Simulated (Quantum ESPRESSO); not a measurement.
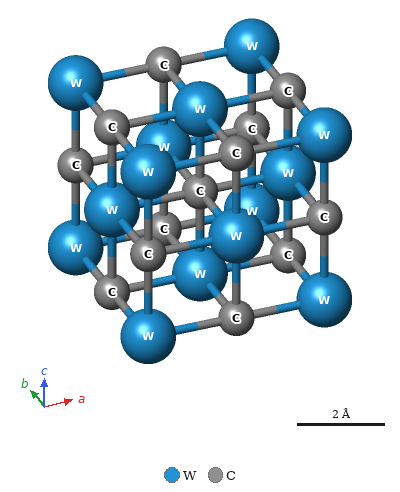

**Figure 1.** The structure (ball-and-stick view of the cell 4 times as large as that of the calculation, set on its symmetry axes, seen at an oblique angle). An atom can appear more than once, as a periodic image.

# WC: projected density-of-states run (part 1 of 2)

- system: WC (Fm-3m, 2 atoms in the cell)
- method: Kohn-Sham DFT of a periodic cell, PBEsol, DFT+U, GBRV 1.5 PBEsol, no spin polarisation (Quantum ESPRESSO 7.5)

The structure derives from a Materials Project entry.

Output
```
This program is part of the open-source Quantum ESPRESSO suite
     for quantum simulation of materials; please cite
         "P. Giannozzi et al., J. Phys.:Condens. Matter 21 395502 (2009);
         "P. Giannozzi et al., J. Phys.:Condens. Matter 29 465901 (2017);
         "P. Giannozzi et al., J. Chem. Phys. 152 154105 (2020);
          URL
     in publications or presentations arising from this work. More details at

     Message from routine setup:
     using ibrav=0 with symmetry is DISCOURAGED, use correct ibrav instead

     K-points division:     npool     =       2
     Subspace diagonalization in iterative solution of the eigenvalue problem:
     a serial algorithm will be used

     G-vector sticks info
     --------------------
     sticks:   dense  smooth     PW     G-vecs:    dense   smooth      PW
     Sum        1069     517    163                22899     7991    1459

     Using Slab Decomposition

     bravais-lattice index     =            0
     lattice parameter (alat)  =       5.8599  a.u.
     unit-cell volume          =     142.2836 (a.u.)^3
     number of atoms/cell      =            2
     number of atomic types    =            2
     number of electrons       =        18.00
     number of Kohn-Sham states=           18
     kinetic-energy cutoff     =      56.0000  Ry
     charge density cutoff     =     448.0000  Ry
     scf convergence threshold =      4.0E-10
     mixing beta               =       0.3000
     number of iterations used =            8  plain     mixing
     Exchange-correlation= SLA  PW   PSX  PSC
                           (   1   4  10   8   0   0   0)
     Hubbard projectors: ortho-atomic
     Hubbard parameters of DFT+U (Dudarev formulation) in eV:
     U(W-5d) =  2.0000

     Internal variables: lda_plus_u =T, lda_plus_u_kind = 0

     Internal variables: orbital_resolved =F, hub_pot_fix =F, apply_U = F

     celldm(1)=   5.859896  celldm(2)=   0.000000  celldm(3)=   0.000000
     celldm(4)=   0.000000  celldm(5)=   0.000000  celldm(6)=   0.000000

     crystal axes: (cart. coord. in units of alat)
               a(1) = (   0.000000   0.707107   0.707107 )
               a(2) = (   0.707107   0.000000   0.707107 )
               a(3) = (   0.707107   0.707107   0.000000 )

     reciprocal axes: (cart. coord. in units 2 pi/alat)
               b(1) = ( -0.707107  0.707107  0.707107 )
               b(2) = (  0.707107 -0.707107  0.707107 )
               b(3) = (  0.707107  0.707107 -0.707107 )

     PseudoPot. # 1 for W  read from file:
     w_pbesol_v1.2.uspp.F.UPF
     Pseudo is Ultrasoft + core correction, Zval = 14.0
     Generated by new atomic code, or converted to UPF format
     Using radial grid of  923 points,  8 beta functions with:
                l(1) =   0
                l(2) =   0
                l(3) =   0
                l(4) =   1
                l(5) =   1
                l(6) =   2
                l(7) =   2
                l(8) =   3
     Q(r) pseudized with  6 coefficients,  rinner =    1.350   1.350   1.350
                                                       1.350   1.350   1.350
                                                       1.350

     PseudoPot. # 2 for C  read from file:
     c_pbesol_v1.2.uspp.F.UPF
     Pseudo is Ultrasoft + core correction, Zval =  4.0
     Generated by new atomic code, or converted to UPF format
     Using radial grid of  721 points,  4 beta functions with:
                l(1) =   0
                l(2) =   0
                l(3) =   1
                l(4) =   1
     Q(r) pseudized with  8 coefficients,  rinner =    1.100   1.100   1.100

     atomic species   valence    mass     pseudopotential
     W                14.00   183.84000     W ( 1.00)
     C                 4.00    12.01100     C ( 1.00)

     48 Sym. Ops., with inversion, found

   Cartesian axes

     site n.     atom                  positions (alat units)
         1        W      tau(   1) = (   0.0000000   0.0000000   0.0000000  )
         2        C      tau(   2) = (   0.7071068   0.7071068   0.7071068  )

     number of k points=    47  Fermi-Dirac smearing, width (Ry)=  0.0037
                       cart. coord. in units 2pi/alat
        k(    1) = (   0.0000000   0.0000000   0.0000000), wk =   0.0020000
        k(    2) = (   0.0707107   0.0707107  -0.0707107), wk =   0.0160000
        k(    3) = (   0.1414214   0.1414214  -0.1414214), wk =   0.0160000
        k(    4) = (   0.2121320   0.2121320  -0.2121320), wk =   0.0160000
        k(    5) = (   0.2828427   0.2828427  -0.2828427), wk =   0.0160000
        k(    6) = (  -0.3535534  -0.3535534   0.3535534), wk =   0.0080000
        k(    7) = (   0.1414214  -0.0000000   0.0000000), wk =   0.0120000
        k(    8) = (   0.2121320   0.0707107  -0.0707107), wk =   0.0480000
        k(    9) = (   0.2828427   0.1414214  -0.1414214), wk =   0.0480000
        k(   10) = (   0.3535534   0.2121320  -0.2121320), wk =   0.0480000
        k(   11) = (  -0.2828427  -0.4242641   0.4242641), wk =   0.0480000
        k(   12) = (  -0.2121320  -0.3535534   0.3535534), wk =   0.0480000
        k(   13) = (  -0.1414214  -0.2828427   0.2828427), wk =   0.0480000
        k(   14) = (  -0.0707107  -0.2121320   0.2121320), wk =   0.0480000
        k(   15) = (   0.0000000  -0.1414214   0.1414214), wk =   0.0240000
        k(   16) = (   0.2828427  -0.0000000   0.0000000), wk =   0.0120000
        k(   17) = (   0.3535534   0.0707107  -0.0707107), wk =   0.0480000
        k(   18) = (   0.4242641   0.1414214  -0.1414214), wk =   0.0480000
        k(   19) = (  -0.2121320  -0.4949747   0.4949747), wk =   0.0480000
        k(   20) = (  -0.1414214  -0.4242641   0.4242641), wk =   0.0480000
        k(   21) = (  -0.0707107  -0.3535534   0.3535534), wk =   0.0480000
        k(   22) = (   0.0000000  -0.2828427   0.2828427), wk =   0.0240000
        k(   23) = (   0.4242641   0.0000000  -0.0000000), wk =   0.0120000
        k(   24) = (   0.4949747   0.0707107  -0.0707107), wk =   0.0480000
        k(   25) = (  -0.1414214  -0.5656854   0.5656854), wk =   0.0480000
        k(   26) = (  -0.0707107  -0.4949747   0.4949747), wk =   0.0480000
        k(   27) = (  -0.0000000  -0.4242641   0.4242641), wk =   0.0240000
        k(   28) = (   0.5656854  -0.0000000   0.0000000), wk =   0.0120000
        k(   29) = (  -0.0707107  -0.6363961   0.6363961), wk =   0.0480000
        k(   30) = (   0.0000000  -0.5656854   0.5656854), wk =   0.0240000
        k(   31) = (  -0.7071068   0.0000000   0.0000000), wk =   0.0060000
        k(   32) = (   0.2828427   0.1414214   0.0000000), wk =   0.0480000
        k(   33) = (   0.3535534   0.2121320  -0.0707107), wk =   0.0960000
        k(   34) = (  -0.2828427  -0.4242641   0.5656854), wk =   0.0960000
        k(   35) = (  -0.2121320  -0.3535534   0.4949747), wk =   0.0480000
        k(   36) = (   0.4242641   0.1414214  -0.0000000), wk =   0.0480000
        k(   37) = (  -0.2121320  -0.4949747   0.6363961), wk =   0.0960000
        k(   38) = (  -0.1414214  -0.4242641   0.5656854), wk =   0.0960000
        k(   39) = (  -0.0707107  -0.3535534   0.4949747), wk =   0.0960000
        k(   40) = (   0.0000000  -0.2828427   0.4242641), wk =   0.0480000
        k(   41) = (  -0.1414214  -0.5656854   0.7071068), wk =   0.0480000
        k(   42) = (  -0.0707107  -0.4949747   0.6363961), wk =   0.0960000
        k(   43) = (   0.0000000  -0.4242641   0.5656854), wk =   0.0480000
        k(   44) = (  -0.7071068   0.1414214   0.0000000), wk =   0.0240000
        k(   45) = (  -0.1414214  -0.4242641   0.7071068), wk =   0.0480000
        k(   46) = (  -0.0707107  -0.3535534   0.6363961), wk =   0.0480000
        k(   47) = (  -0.7071068   0.2828427   0.0000000), wk =   0.0240000

     Dense  grid:    22899 G-vectors     FFT dimensions: (  40,  40,  40)

     Smooth grid:     7991 G-vectors     FFT dimensions: (  27,  27,  27)

     Initial potential from superposition of free atoms

     starting charge      17.8996, renormalised to      18.0000

     negative rho (up, down):  6.112E-02 0.000E+00

     STARTING HUBBARD OCCUPATIONS:

     =================== HUBBARD OCCUPATIONS ===================
     ------------------------ ATOM    1 ------------------------
     Tr[ns(  1)] =   3.90000
     eigenvalues:
       0.390  0.390  0.390  0.390  0.390
     eigenvectors (columns):
       1.000  0.000  0.000  0.000  0.000
       0.000  1.000  0.000  0.000  0.000
       0.000  0.000  1.000  0.000  0.000
       0.000  0.000  0.000  1.000  0.000
       0.000  0.000  0.000  0.000  1.000
     occupation matrix ns (before diag.):
       0.390  0.000  0.000  0.000  0.000
       0.000  0.390  0.000  0.000  0.000
       0.000  0.000  0.390  0.000  0.000
       0.000  0.000  0.000  0.390  0.000
       0.000  0.000  0.000  0.000  0.390

     Number of occupied Hubbard levels =    3.9000

     Atomic wfc used for Hubbard projectors are orthogonalized

     Starting wfcs are   17 randomized atomic wfcs +    1 random wfcs

     Self-consistent Calculation

     iteration #  1     ecut=    56.00 Ry     beta= 0.30
     Davidson diagonalization with overlap
     ethr =  1.00E-02,  avg # of iterations =  4.1

     =================== HUBBARD OCCUPATIONS ===================
     ------------------------ ATOM    1 ------------------------
     Tr[ns(  1)] =   3.78818
     eigenvalues:
       0.338  0.338  0.406  0.406  0.406
     eigenvectors (columns):
       0.229  0.973 -0.000 -0.000  0.000
       0.000  0.000  0.244  0.630  0.738
       0.000  0.000  0.645 -0.673  0.361
      -0.973  0.229  0.000  0.000 -0.000
      -0.000 -0.000 -0.724 -0.388  0.570
     occupation matrix ns (before diag.):
       0.338 -0.000 -0.000  0.000  0.000
      -0.000  0.406 -0.000  0.000  0.000
      -0.000 -0.000  0.406  0.000  0.000
       0.000  0.000  0.000  0.338 -0.000
       0.000  0.000  0.000 -0.000  0.406

     Number of occupied Hubbard levels =    3.7882

     negative rho (up, down):  6.175E-02 0.000E+00

     total energy              =    -170.19981467 Ry
     estimated scf accuracy    <       0.59415577 Ry

     iteration #  2     ecut=    56.00 Ry     beta= 0.30
     Davidson diagonalization with overlap
     ethr =  3.30E-03,  avg # of iterations =  1.1

     negative rho (up, down):  6.295E-02 0.000E+00

     total energy              =    -170.30374470 Ry
     estimated scf accuracy    <       0.00902976 Ry

     iteration #  3     ecut=    56.00 Ry     beta= 0.30
     Davidson diagonalization with overlap
     ethr =  5.02E-05,  avg # of iterations =  2.0

     negative rho (up, down):  6.543E-02 0.000E+00

     total energy              =    -170.30608125 Ry
     estimated scf accuracy    <       0.00442716 Ry

     iteration #  4     ecut=    56.00 Ry     beta= 0.30
     Davidson diagonalization with overlap
     ethr =  2.46E-05,  avg # of iterations =  1.1

     negative rho (up, down):  6.564E-02 0.000E+00

     total energy              =    -170.30626018 Ry
     estimated scf accuracy    <       0.00008440 Ry

     iteration #  5     ecut=    56.00 Ry     beta= 0.30
     Davidson diagonalization with overlap
     ethr =  4.69E-07,  avg # of iterations =  2.8

     negative rho (up, down):  6.558E-02 0.000E+00

     total energy              =    -170.30626513 Ry
     estimated scf accuracy    <       0.00001377 Ry

     iteration #  6     ecut=    56.00 Ry     beta= 0.30
     Davidson diagonalization with overlap
     ethr =  7.65E-08,  avg # of iterations =  2.0

     negative rho (up, down):  6.551E-02 0.000E+00

     total energy              =    -170.30626763 Ry
     estimated scf accuracy    <       0.00000057 Ry

     iteration #  7     ecut=    56.00 Ry     beta= 0.30
     Davidson diagonalization with overlap
     ethr =  3.17E-09,  avg # of iterations =  2.7

     negative rho (up, down):  6.546E-02 0.000E+00

     total energy              =    -170.30626778 Ry
     estimated scf accuracy    <       0.00000012 Ry

     iteration #  8     ecut=    56.00 Ry     beta= 0.30
     Davidson diagonalization with overlap
     ethr =  6.49E-10,  avg # of iterations =  1.3

     negative rho (up, down):  6.546E-02 0.000E+00

     total energy              =    -170.30626779 Ry
     estimated scf accuracy    <          6.4E-09 Ry

     iteration #  9     ecut=    56.00 Ry     beta= 0.30
     Davidson diagonalization with overlap
     ethr =  3.57E-11,  avg # of iterations =  2.3

     negative rho (up, down):  6.545E-02 0.000E+00

     total energy              =    -170.30626779 Ry
     estimated scf accuracy    <          6.7E-10 Ry

     iteration # 10     ecut=    56.00 Ry     beta= 0.30
     Davidson diagonalization with overlap
     ethr =  3.73E-12,  avg # of iterations =  2.9

     negative rho (up, down):  6.545E-02 0.000E+00

     End of self-consistent calculation

     =================== HUBBARD OCCUPATIONS ===================
     ------------------------ ATOM    1 ------------------------
     Tr[ns(  1)] =   4.57932
     eigenvalues:
       0.439  0.439  0.470  0.470  0.470
     eigenvectors (columns):
       0.075 -0.997 -0.000  0.000  0.000
       0.000 -0.000  0.245  0.536 -0.808
       0.000 -0.000  0.629  0.546  0.553
      -0.997 -0.075  0.000 -0.000 -0.000
      -0.000  0.000 -0.738  0.644  0.204
     occupation matrix ns (before diag.):
       0.439 -0.000 -0.000  0.000  0.000
      -0.000  0.470 -0.000  0.000  0.000
      -0.000 -0.000  0.470  0.000  0.000
       0.000  0.000  0.000  0.439 -0.000
       0.000  0.000  0.000 -0.000  0.470

     Number of occupied Hubbard levels =    4.5793

          k = 0.0000 0.0000 0.0000 (   965 PWs)   bands (ev):

   -53.7424 -17.7346 -17.7346 -17.7346   5.9034  18.9574  18.9574  18.9574
    20.6823  20.6823  20.6823  20.8050  20.8050  28.1850  31.2939  44.8408
    44.8408  44.8408

          k = 0.0707 0.0707-0.0707 (   980 PWs)   bands (ev):

   -53.7389 -17.7931 -17.7409 -17.7409   6.1839  18.0531  18.5253  18.5253
    19.5974  19.5974  21.0311  22.8680  22.8680  28.7022  31.9377  42.1592
    43.3044  43.3044

          k = 0.1414 0.1414-0.1414 (   989 PWs)   bands (ev):

   -53.7296 -17.9437 -17.7573 -17.7573   6.9776  16.3922  17.1542  17.1542
    20.1767  20.1767  21.4822  25.2199  25.2199  29.7446  33.3526  39.2715
    40.2545  40.2545

          k = 0.2121 0.2121-0.2121 (   995 PWs)   bands (ev):

   -53.7181 -18.1250 -17.7775 -17.7775   8.1554  14.6429  16.0627  16.0627
    21.2080  21.2080  22.1108  27.5756  27.5756  29.7824  34.1501  37.0943
    37.0943  39.4436

          k = 0.2828 0.2828-0.2828 (  1017 PWs)   bands (ev):

   -53.7086 -18.2680 -17.7938 -17.7938   9.5350  12.9944  15.3900  15.3900
    22.2712  22.2712  23.1348  27.9615  29.5817  29.5817  34.5408  34.5408
    35.0746  42.0370

          k =-0.3536-0.3536 0.3536 (  1008 PWs)   bands (ev):

   -53.7049 -18.3218 -17.8000 -17.8000  10.5705  11.8873  15.1634  15.1634
    22.7647  22.7647  24.0278  26.5835  30.5357  30.5357  33.3907  33.3907
    35.6117  44.3950

          k = 0.1414-0.0000 0.0000 (   982 PWs)   bands (ev):

   -53.7377 -17.7891 -17.7547 -17.7547   6.2703  17.7287  18.5559  18.5730
    18.5730  20.9543  21.5381  21.5381  23.6881  28.9672  32.1571  42.0860
    42.0860  43.9060

          k = 0.2121 0.0707-0.0707 (   992 PWs)   bands (ev):

   -53.7304 -17.9009 -17.7772 -17.7660   6.8690  16.2903  17.3815  17.8949
    19.1220  20.8376  22.0432  23.4183  25.4158  30.0217  33.3812  39.0829
    39.9350  42.3249

          k = 0.2828 0.1414-0.1414 (   999 PWs)   bands (ev):

   -53.7196 -18.0670 -17.7997 -17.7859   7.8714  14.8846  16.2479  16.8027
    19.9334  21.6040  22.5368  25.6096  27.5072  30.6406  34.1987  37.0683
    37.3565  40.8150

          k = 0.3536 0.2121-0.2121 (  1005 PWs)   bands (ev):

   -53.7095 -18.2171 -17.8137 -17.8122   9.0967  13.4936  15.5310  15.9161
    20.9754  22.5293  23.2990  27.7085  28.4805  30.2256  34.2782  35.2286
    35.7058  41.9104

          k =-0.2828-0.4243 0.4243 (  1003 PWs)   bands (ev):

   -53.7039 -18.2969 -17.8346 -17.8139  10.2026  12.3315  15.2867  15.4050
    22.1052  22.8534  23.8572  27.4150  29.5242  30.3755  33.6391  34.1924
    35.3288  43.8581

          k =-0.2121-0.3536 0.3536 (  1008 PWs)   bands (ev):

   -53.7051 -18.2792 -17.8440 -17.8002   9.9455  12.5979  15.3162  15.4615
    22.2210  22.5335  23.6128  27.7636  28.9243  30.4655  34.0087  34.6269
    35.1169  43.3512

          k =-0.1414-0.2828 0.2828 (  1007 PWs)   bands (ev):

   -53.7126 -18.1709 -17.8360 -17.7778   8.7225  13.9540  15.6609  15.9835
    21.1030  21.9478  23.0389  26.7343  29.4670  29.5106  34.4804  35.2225
    36.9592  41.1146

          k =-0.0707-0.2121 0.2121 (   995 PWs)   bands (ev):

   -53.7235 -18.0118 -17.8119 -17.7552   7.5277  15.5466  16.4265  16.7440
    20.0485  21.3432  22.2594  24.6063  27.3854  30.2700  34.0312  36.6675
    40.3099  40.3337

          k = 0.0000-0.1414 0.1414 (   989 PWs)   bands (ev):

   -53.7335 -17.8663 -17.7758 -17.7411   6.6287  17.1701  17.5514  17.5832
    19.3676  20.5804  21.8278  22.8763  25.0498  29.4512  32.8688  39.4107
    41.5841  43.7414

          k = 0.2828-0.0000 0.0000 (   990 PWs)   bands (ev):
```

Timing: the Quantum ESPRESSO run behind this (2 atoms in its input) needed 34 s of wall time on 2 MPI ranks of Arm Neoverse V1. The host was shared with other jobs, which can slow a run.
